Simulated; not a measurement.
System: ZrO₂, space group P4_2/nmc (No. 137).

The given structure:
```
CELL_PARAMETERS angstrom
3.62107 0.00000 0.00000
0.00000 3.62107 0.00000
0.00000 0.00000 5.28246
ATOMIC_POSITIONS crystal
Zr 0.00000 0.00000 0.00000
Zr 0.50000 0.50000 0.50000
O 0.00000 0.50000 0.19279
O 0.00000 0.50000 0.69279
O 0.50000 0.00000 0.30721
O 0.50000 0.00000 0.80721
```

How it was computed, with an electronic-structure code: one atom of a crystal moved along a line, all else fixed, by plane-wave density functional theory with PAW datasets, free energies less that of the undisturbed cell, pressure positive in compression; scalar-relativistic. Level: PBE, no spin polarisation.

- wave cutoff: 420 eV
- k mesh: 6×6×4
- occupations: Gaussian
- smearing width: 0.05 eV
- k shift: (0, 0, 0) (mesh steps)
- start: relaxed
- moved atom: 3
- direction: (0, 0, 1) (Cartesian unit vector)

Describe the result: the energy change, force along the direction (sum over moved atoms), pressure and gap on the k mesh against displacement. The displacement takes the values −0.2000, −0.1333, −0.0667, 0.0000, 0.0333, 0.0667, 0.1000, 0.1333, 0.1667, 0.2000 Å.

The energy rises on both sides of the starting structure, which is therefore the lowest of these points. The energy change is 0.2537 eV/cell at displacement −0.2000 Å and 0.2423 eV/cell at 0.2000 Å; the lowest computed point is at displacement 0.0000 Å (0.0000 eV/cell), in a single well. The force along the direction (sum over moved atoms) falls from 2.57 eV/Å at displacement −0.2000 Å to −2.40 eV/Å at 0.2000 Å, and changes sign near 0.000 Å. The pressure falls from 3.825 GPa at displacement −0.2000 Å to −1.217 GPa at 0.2000 Å, and changes sign near 0.001 Å. The gap on the k mesh stays open and runs from 3.966 eV at displacement −0.2000 Å to 3.755 eV at 0.2000 Å, with its largest value, 4.055 eV, at 0.0000 Å.

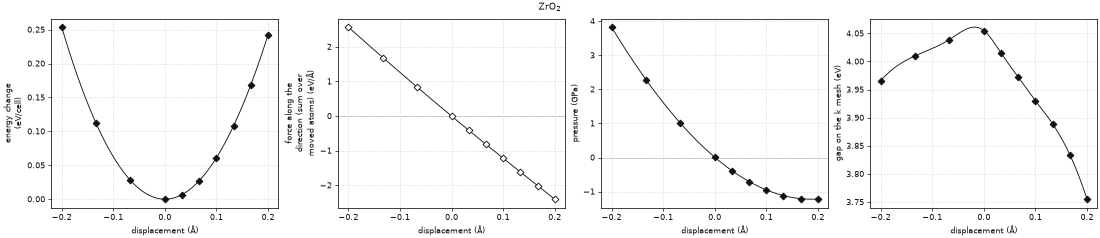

Time and hardware: 10 of the runs behind this (PBE single point; inputs of 6 atoms) needed 1.1 to 13 s of wall time each (median 8.2 s), on 1 to 2 threads of Arm Neoverse V1 or Intel Xeon Platinum 8488C (Sapphire Rapids). Launch command of the longest: `dft run input.yaml --threads 1 --pin off --max-ram 2560MiB --backend cpu --events-out ev --progress --plain --runs-dir out`. The hosts were shared, so the times are rough. The program was a development build.
